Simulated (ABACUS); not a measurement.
Li

```
Li
1.0
     3.10100    0.00000    0.00000
     1.55050    2.68554    0.00000
     1.55050    0.89518    7.58830
Li
3
Direct
  0.22674 0.22593 0.32687
  0.76589 0.77887 0.66604
  0.99566 0.01082 0.99908
```

Space group P1; changed on purpose from its base cell (atoms moved at random by about 0.05 A).

All numbers below come from ABACUS 3.10.1, Kohn-Sham DFT of a periodic cell, PBE, PseudoDojo NC SR 0.4.1 PBE standard.

Question: Predict the valence pseudo-density and electron localisation function between the atoms.

Answer: Li–Li (3.10 Å): ρ at the midpoint is about 0.05 e/Å³; the ELF reaches about 0.55 near the midpoint.

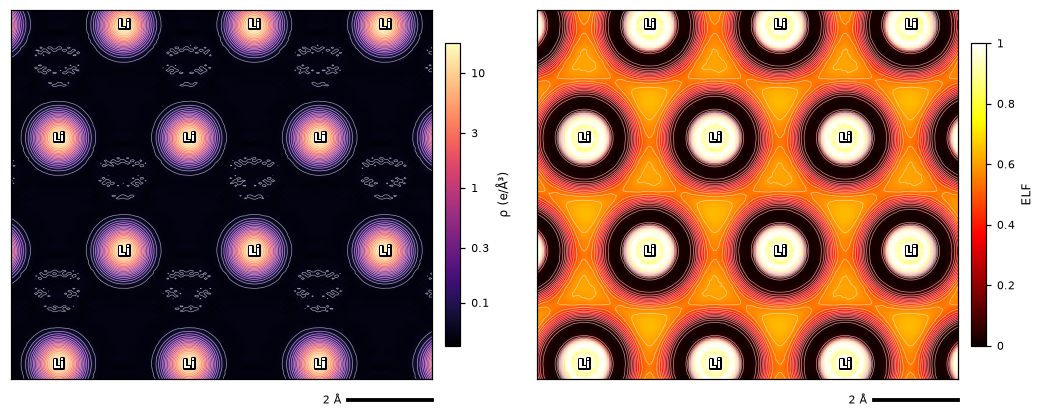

Computed valence pseudo-density and electron localisation function on the (001) plane of the conventional cell, in this order. 

The density is the valence pseudo-density of a pseudopotential calculation; it isn't the true density close to the nuclei.

The PBE single point behind this (3 atoms in its input) took 3 min on 4 MPI ranks of AMD EPYC 9R45 (Zen 5). The command was `OMP_NUM_THREADS=1 mpirun -np 4 abacus > log`. The host was shared, so the time is rough.
